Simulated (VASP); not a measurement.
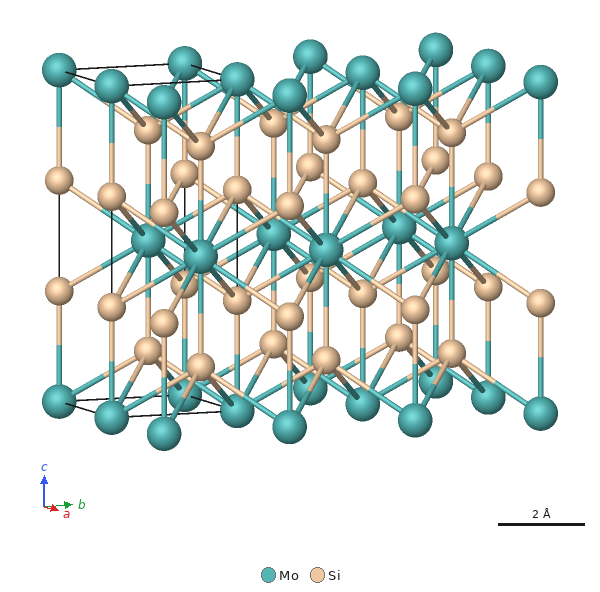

Figure 1. The structure (ball-and-stick view of the cell 2 times as large as that of the calculation, set on its symmetry axes, repeated 2 × 3 × 1, seen slightly off an axis).

## Optical-spectrum calculation, with input and output: MoSi₂ (part 1 of 4)

The run: optical-spectrum calculation of MoSi₂ (I4/mmm, 3 atoms in the cell). Method and program: Kohn-Sham DFT of a periodic cell, BLYP with D3, VASP PAW PBE potentials, recommended, release 54, no spin polarisation (VASP 6.6.1).

The structure derives from an entry of the Crystallography Open Database.

## OSZICAR
```
N       E                     dE             d eps       ncg     rms          rms(c)
DAV:   1     0.184266202101E+03    0.18427E+03   -0.12877E+04 11410   0.838E+02
DAV:   2    -0.146973012804E+02   -0.19896E+03   -0.18876E+03 13220   0.237E+02
DAV:   3    -0.199950987775E+02   -0.52978E+01   -0.52497E+01 13881   0.350E+01
DAV:   4    -0.200143249872E+02   -0.19226E-01   -0.19222E-01 13191   0.231E+00
DAV:   5    -0.200144268765E+02   -0.10189E-03   -0.10189E-03 13488   0.169E-01    0.200E+01
RMM:   6    -0.193836749164E+02    0.63075E+00   -0.73800E-01 12837   0.368E+00    0.436E+00
RMM:   7    -0.192559789656E+02    0.12770E+00   -0.58581E-02 12073   0.106E+00    0.439E+00
RMM:   8    -0.192388583770E+02    0.17121E-01   -0.27593E-02 13036   0.746E-01    0.389E-01
RMM:   9    -0.192394154899E+02   -0.55711E-03   -0.23054E-03 14051   0.241E-01    0.181E-01
RMM:  10    -0.192395153921E+02   -0.99902E-04   -0.26016E-04 14261   0.871E-02    0.779E-02
RMM:  11    -0.192395429266E+02   -0.27534E-04   -0.49837E-05 14083   0.379E-02    0.298E-02
RMM:  12    -0.192395411340E+02    0.17926E-05   -0.79919E-06 14439   0.152E-02    0.121E-02
RMM:  13    -0.192395409929E+02    0.14115E-06   -0.14274E-06 14262   0.671E-03    0.346E-03
RMM:  14    -0.192395411276E+02   -0.13475E-06   -0.17592E-07 12333   0.237E-03    0.234E-03
RMM:  15    -0.192395410993E+02    0.28298E-07   -0.23852E-08  9142   0.906E-04
   1 F= -.21308047E+02 E0= -.21302567E+02  d E =-.109593E-01
 imaginary and real dielectric function
```

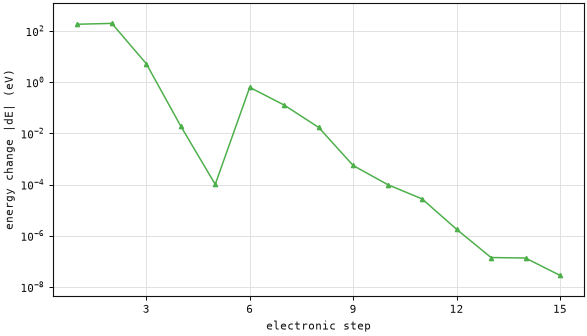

Figure 2. Convergence of the self-consistent field: energy change |dE| against the electronic step. It takes 15 electronic steps. The density is held fixed in the first few steps, and dE rises again when its update begins.

## Parts of OUTCAR
```
EDIFF = 1E-7
   ENCUT = 800
   GGA = B5
   ISIF = 2
   ISMEAR = -1
   IVDW = 11
   LASPH = T
   LREAL = F
   NELM = 80
   PREC = Accurate
   VDW_S6 = 1.0
   VDW_S8 = 1.682
   VDW_SR = 1.094
   VDW_SR8 = 1.0
     VDW_S6 = 1
     VDW_S8 = 1.682
     VDW_SR = 1.094
     VDW_SR8 = 1
 IVDW          = 11
 VDW_S6        =  1.00000000  s6, scaling of the dipole-dipole dispersion
 VDW_S8        =  1.68200000  s8, scaling of the dipole-quadrupole dispersion
 VDW_RADIUS    = 50.20216178  two-body interaction cutoff (in Angstroms)
 VDW_CNRADIUS  = 21.16708996  CN, coordination number cutoff (in Angstroms)

 ion  position               nearest neighbor table
   1  0.000  0.000  0.000-   2 2.62   3 2.62   2 2.62   3 2.62   2 2.62   3 2.62   3 2.62   2 2.62
                             2 2.62   3 2.62
   2  0.667  0.667  0.000-   3 2.61   3 2.61   3 2.61   3 2.61   1 2.62   1 2.62   1 2.62   1 2.62
                             1 2.62   3 2.63
   3  0.333  0.333  0.000-   2 2.61   2 2.61   2 2.61   2 2.61   1 2.62   1 2.62   1 2.62   1 2.62
                             1 2.62   2 2.63

  LATTYP: Found a body centered tetragonal cell.
 ALAT       =     3.2000000000
 C/A-ratio  =     2.4565625000

  Lattice vectors:

 A1 = (  -1.6000000000,   1.6000000000,   3.9305000000)
 A2 = (   1.6000000000,  -1.6000000000,   3.9305000000)
 A3 = (   1.6000000000,   1.6000000000,  -3.9305000000)

Analysis of symmetry for initial positions (statically):
=====================================================================
 Subroutine PRICEL returns:
 Original cell was already a primitive cell.

 Routine SETGRP: Setting up the symmetry group for a
 body centered tetragonal supercell.

 Subroutine GETGRP returns: Found 16 space group operations
 (whereof 16 operations were pure point group operations)
 out of a pool of 16 trial point group operations.

The static configuration has the point symmetry D_4h.

Analysis of symmetry for dynamics (positions and initial velocities):
=====================================================================
 Subroutine PRICEL returns:
 Original cell was already a primitive cell.

 Routine SETGRP: Setting up the symmetry group for a
 body centered tetragonal supercell.

 Subroutine GETGRP returns: Found 16 space group operations
 (whereof 16 operations were pure point group operations)
 out of a pool of 16 trial point group operations.

The dynamic configuration has the point symmetry D_4h.

 Subroutine INISYM returns: Found 16 space group operations
 (whereof 16 operations are pure point group operations),
 and found     1 'primitive' translations

----------------------------------------------------------------------------------------

                                     Primitive cell

  volume of cell :      40.2483

  direct lattice vectors                    reciprocal lattice vectors
    -1.600000000  1.600000000  3.930500000     0.000000000  0.312500000  0.127210279
     1.600000000 -1.600000000  3.930500000     0.312500000  0.000000000  0.127210279
     1.600000000  1.600000000 -3.930500000     0.312500000  0.312500000  0.000000000

  length of vectors
     4.535287229  4.535287229  4.535287229     0.337399918  0.337399918  0.441941738

  position of ions in fractional coordinates (direct lattice)
     0.000000000  0.000000000  0.000000000
     0.667000000  0.667000000  0.000000000
     0.333000000  0.333000000  0.000000000

  ion indices of the primitive-cell ions
   primitive index   ion index
                 1           1
                 2           2
                 3           3

----------------------------------------------------------------------------------------

 KPOINTS: k-points

Automatic generation of k-mesh.
 Grid dimensions read from file:
 generate k-points for:   12   12   12

 Generating k-lattice:

  Cartesian coordinates                     Fractional coordinates (reciprocal lattice)
     0.000000000  0.026041667  0.010600857     0.083333333  0.000000000 -0.000000000
     0.026041667  0.000000000  0.010600857     0.000000000  0.083333333 -0.000000000
     0.026041667  0.026041667  0.000000000     0.000000000  0.000000000  0.083333333

  Length of vectors
     0.028116660  0.028116660  0.036828478

  Shift w.r.t. Gamma in fractional coordinates (k-lattice)
     0.000000000  0.000000000  0.000000000

 Subroutine IBZKPT returns following result:
 ===========================================

 Found    163 irreducible k-points:

 Following reciprocal coordinates:
            Coordinates               Weight
  0.000000  0.000000  0.000000      1.000000
  0.083333 -0.000000  0.000000      8.000000
  0.166667 -0.000000  0.000000      8.000000
  0.250000 -0.000000  0.000000      8.000000
  0.333333 -0.000000  0.000000      8.000000
  0.416667  0.000000  0.000000      8.000000
  0.500000 -0.000000  0.000000      4.000000
  0.083333  0.083333  0.000000      8.000000
  0.166667  0.083333  0.000000     16.000000
  0.250000  0.083333  0.000000     16.000000
  0.333333  0.083333  0.000000     16.000000
  0.416667  0.083333  0.000000     16.000000
  0.500000  0.083333  0.000000     16.000000
 -0.416667  0.083333  0.000000     16.000000
 -0.333333  0.083333 -0.000000     16.000000
 -0.250000  0.083333 -0.000000     16.000000
 -0.166667  0.083333 -0.000000     16.000000
 -0.083333  0.083333  0.000000      4.000000
  0.166667  0.166667  0.000000      8.000000
  0.250000  0.166667  0.000000     16.000000
  0.333333  0.166667  0.000000     16.000000
  0.416667  0.166667  0.000000     16.000000
  0.500000  0.166667  0.000000     16.000000
 -0.416667  0.166667  0.000000     16.000000
 -0.333333  0.166667 -0.000000     16.000000
 -0.250000  0.166667 -0.000000     16.000000
 -0.166667  0.166667  0.000000      4.000000
  0.250000  0.250000  0.000000      8.000000
  0.333333  0.250000  0.000000     16.000000
  0.416667  0.250000  0.000000     16.000000
  0.500000  0.250000  0.000000     16.000000
 -0.416667  0.250000  0.000000     16.000000
 -0.333333  0.250000 -0.000000     16.000000
 -0.250000  0.250000  0.000000      4.000000
  0.333333  0.333333  0.000000      8.000000
  0.416667  0.333333  0.000000     16.000000
  0.500000  0.333333  0.000000     16.000000
 -0.416667  0.333333  0.000000     16.000000
 -0.333333  0.333333  0.000000      4.000000
  0.416667  0.416667  0.000000      8.000000
  0.500000  0.416667  0.000000     16.000000
 -0.416667  0.416667  0.000000      4.000000
  0.500000  0.500000  0.000000      2.000000
  0.083333  0.083333  0.083333      8.000000
  0.166667  0.083333  0.083333     16.000000
  0.250000  0.083333  0.083333     16.000000
  0.333333  0.083333  0.083333     16.000000
  0.416667  0.083333  0.083333      8.000000
 -0.083333  0.083333  0.083333      4.000000
  0.166667  0.166667  0.083333      8.000000
 [... further k-points ...]
   k-points           NKPTS =    163   k-points in BZ     NKDIM =    163   number of bands    NBANDS=     35
   number of dos      NEDOS =   2000   number of ions     NIONS =      3
   total plane-waves  NPLWV =  74088
   dimension x,y,z NGX =    42 NGY =   42 NGZ =   42
   dimension x,y,z NGXF=    84 NGYF=   84 NGZF=   84
   ions per type =               1   2
   NGX,Y,Z   is equivalent  to a cutoff of  15.40, 15.40, 15.40 a.u.
   NGXF,Y,Z  is equivalent  to a cutoff of  30.79, 30.79, 30.79 a.u.
 SYSTEM =  unknown system
   PREC   = accura    normal or accurate (medium, high low for compatibility)
   ISTART =      0    job   : 0-new  1-cont  2-samecut
   ICHARG =      2    charge: 1-file 2-atom 10-const
   ISPIN  =      1    spin polarized calculation?
   LNONCOLLINEAR =      F non collinear calculations
   LSORBIT =      F    spin-orbit coupling
   LASPH  =      T    aspherical Exc in radial PAW
   ENCUT  =  800.0 eV  58.80 Ry    7.67 a.u.  10.46 10.46 10.46*2*pi/ulx,y,z
   NELM   =     80;   NELMIN=  2; NELMDL= -5     # of ELM steps
   EDIFF  = 0.1E-06   stopping-criterion for ELM
   LREAL  =      F    real-space projection
   EDIFFG = 0.1E-05   stopping-criterion for IOM
   NSW    =      0    number of steps for IOM
   IBRION =     -1    ionic relax: 0-MD 1-quasi-New 2-CG
   NFREE  =      0    steps in history (QN), initial steepest desc. (CG)
   ISIF   =      2    stress and relaxation
   ISYM   =      2    0-nonsym 1-usesym 2-fastsym
   POTIM  = 0.5000    time-step for ionic-motion
   TEBEG  =    0.0;   TEEND  =   0.0 temperature during run
   PSTRESS=    0.0 pullay stress
   NELECT =      22.0000    total number of electrons
   NUPDOWN=      -1.0000    fix difference up-down
   EMIN   =  10.00;   EMAX   =-10.00  energy-range for DOS
   EFERMI =   0.00;   METHOD = LEGACY
   ISMEAR =    -1;   SIGMA  =   0.10  broadening in eV -4-tet -1-fermi 0-gaus
   EFERMI_NEDOS =   21; number of points for ismear=-14 and -15
   IALGO  =     68    algorithm
   IMIX   =      4    mixing-type and parameters
     AMIX     =   0.40;   BMIX     =  1.00
     AMIX_MAG =   1.60;   BMIX_MAG =  1.00
  volume/ion in A,a.u.               =      13.42        90.54
  Fermi-wavevector in a.u.,A,eV,Ry     =   1.338546  2.529484 24.377614  1.791704
  Thomas-Fermi vector in A             =   2.467007
   LORBIT       =      0    0 simple, 1 ext, 2 COOP (PROOUT), +10 PAW based schemes
   GGA     = B5    functional components
   LHFCALC =     F    Hartree Fock is set to
   AEXX    =    0.0000 exact exchange contribution
   IVDW    =    11    specifies the selected vdW correction
   LEPSILON=     F    determine dielectric tensor
   LRPA    =     F    only Hartree local field effects (RPA)
 non-spin polarized calculation
 RMM-DIIS sequential band-by-band and
  energy-cutoff  :      800.00
  volume of cell :       40.25
 maximum number of plane-waves:      2099
 NGX is ok and might be reduce to    42
   NGX = 21   NGY = 21   NGZ = 21

 number of electron      22.0000000 magnetization

 Free energy of the ion-electron system (eV)
  ---------------------------------------------------
  ext. energy  EPLUGINS =         0.00000000
  ---------------------------------------------------
  free energy    TOTEN  =       -19.23954110 eV

  energy without entropy =      -19.22858184  energy(sigma->0) =      -19.23406147

 E-fermi :  12.7339     XC(G=0): -11.7865     alpha+bet :-19.6812

 val. band max:       12.6789224765   @ k =  -0.4167   0.5000   0.3333
 cond. band min:      12.7712217223   @ k =   0.0833  -0.0000   0.0000
 fundamental gap:      0.0922992458
 Fermi energy:        12.7339480010

 k-point     1 :       0.0000    0.0000    0.0000
  band No.  band energies     occupation
      1     -47.8054      2.00000
      2     -22.0981      2.00000
      3     -21.9960      2.00000
      4     -21.9960      2.00000
      5      -0.6153      2.00000
      6       6.5259      2.00000
      7       9.2663      2.00000
      8       9.8474      2.00000
      9      10.0863      2.00000
     10      10.0863      2.00000
     11      13.1277      0.03823
     12      15.7489      0.00000
     13      16.2708      0.00000
     14      16.4030      0.00000
     15      16.4030      0.00000
     16      16.8286      0.00000
     17      17.7070      0.00000
     18      17.7070      0.00000
     19      23.3442      0.00000
     20      26.3225      0.00000
     21      26.4772      0.00000
     22      27.7354      0.00000
     23      27.7354      0.00000

 k-point     2 :       0.0833   -0.0000    0.0000
  band No.  band energies     occupation
      1     -47.8042      2.00000
      2     -22.0968      2.00000
      3     -22.0133      2.00000
      4     -21.9944      2.00000
      5      -0.4901      2.00000
      6       6.5261      2.00000
      7       8.8429      2.00000
      8       9.8575      2.00000
      9      10.1708      2.00000
     10      10.3304      2.00000
     11      12.7712      0.81576
     12      15.2584      0.00000
     13      15.7972      0.00000
     14      16.5133      0.00000
     15      16.7240      0.00000
     16      17.1802      0.00000
     17      17.8455      0.00000
     18      18.4925      0.00000
     19      23.7788      0.00000
     20      24.8789      0.00000
     21      25.9786      0.00000
     22      27.0814      0.00000
     23      28.1716      0.00000

 k-point     3 :       0.1667   -0.0000    0.0000
  band No.  band energies     occupation
      1     -47.8008      2.00000
      2     -22.0933      2.00000
      3     -22.0602      2.00000
      4     -21.9900      2.00000
      5      -0.1210      2.00000
      6       6.4514      2.00000
      7       8.1822      2.00000
      8       9.8029      2.00000
      9      10.4100      2.00000
     10      10.5789      2.00000
     11      12.0813      1.99708
     12      14.6059      0.00000
     13      15.0838      0.00000
     14      16.9558      0.00000
     15      16.9784      0.00000
     16      17.6418      0.00000
     17      18.5778      0.00000
     18      20.0119      0.00000
     19      23.1307      0.00000
     20      24.0689      0.00000
     21      25.0567      0.00000
     22      26.6680      0.00000
     23      27.0267      0.00000

 k-point     4 :       0.2500   -0.0000    0.0000
  band No.  band energies     occupation
      1     -47.7961      2.00000
      2     -22.1241      2.00000
      3     -22.0881      2.00000
      4     -21.9840      2.00000
      5       0.4729      2.00000
      6       6.0557      2.00000
      7       7.8026      2.00000
      8       9.4986      2.00000
      9      10.6287      2.00000
     10      10.7052      2.00000
     11      11.5091      1.99999
     12      14.2975      0.00000
     13      14.8920      0.00000
     14      16.7941      0.00000
     15      17.1631      0.00000
     16      18.2887      0.00000
     17      19.5641      0.00000
     18      21.7760      0.00000
     19      21.8809      0.00000
     20      23.2083      0.00000
     21      23.9165      0.00000
     22      25.8054      0.00000
     23      26.4385      0.00000

 k-point     5 :       0.3333   -0.0000    0.0000
  band No.  band energies     occupation
      1     -47.7915      2.00000
      2     -22.1869      2.00000
      3     -22.0832      2.00000
      4     -21.9780      2.00000
      5       1.2610      2.00000
      6       5.2676      2.00000
      7       7.7991      2.00000
      8       8.9738      2.00000
      9      10.4944      2.00000
     10      10.6114      2.00000
     11      11.5824      1.99998
     12      14.4180      0.00000
     13      15.3215      0.00000
     14      16.4247      0.00000
     15      17.1954      0.00000
     16      18.6750      0.00000
     17      19.5824      0.00000
     18      21.9824      0.00000
     19      22.0121      0.00000
     20      22.4195      0.00000
     21      24.3241      0.00000
     22      25.1470      0.00000
     23      25.9826      0.00000

 [... the levels of 34 k-points are left out ...]

 k-point    40 :       0.4167    0.4167    0.0000
  band No.  band energies     occupation
      1     -47.7714      2.00000
      2     -22.1970      2.00000
      3     -22.1962      2.00000
      4     -22.0550      2.00000
      5       3.8343      2.00000
      6       4.9587      2.00000
      7       7.2333      2.00000
      8       8.1047      2.00000
      9       9.2500      2.00000
     10       9.9984      2.00000
     11      11.0696      2.00000
     12      14.0105      0.00001
     13      14.5596      0.00000
     14      15.8422      0.00000
     15      17.3002      0.00000
     16      18.3317      0.00000
     17      18.8557      0.00000
     18      21.2884      0.00000
     19      22.2458      0.00000
     20      24.8436      0.00000
     21      27.7416      0.00000
     22      28.4608      0.00000
     23      28.4887      0.00000

 [... further k-points ...]

 [bands above 23 left out]

------------------------ aborting loop because EDIFF is reached ----------------------------------------

 Edisp (eV)   -2.06851

 E8    (eV) :    -1.4189

  FORCE on cell =-STRESS in cart. coord.  units (eV):
  Direction    XX          YY          ZZ          XY          YZ          ZX
  --------------------------------------------------------------------------------------
  -------------------------------------------------------------------------------------
  Total       0.65904     0.65904     0.05306     0.00000     0.00000     0.00000
  in kB      26.23473    26.23473     2.11207     0.00000     0.00000     0.00000
  external pressure =       18.19 kB  Pullay stress =        0.00 kB

 VOLUME and BASIS-vectors are now :
```

Launch command: `mpirun -np 1 vasp_std > vasp.out`.
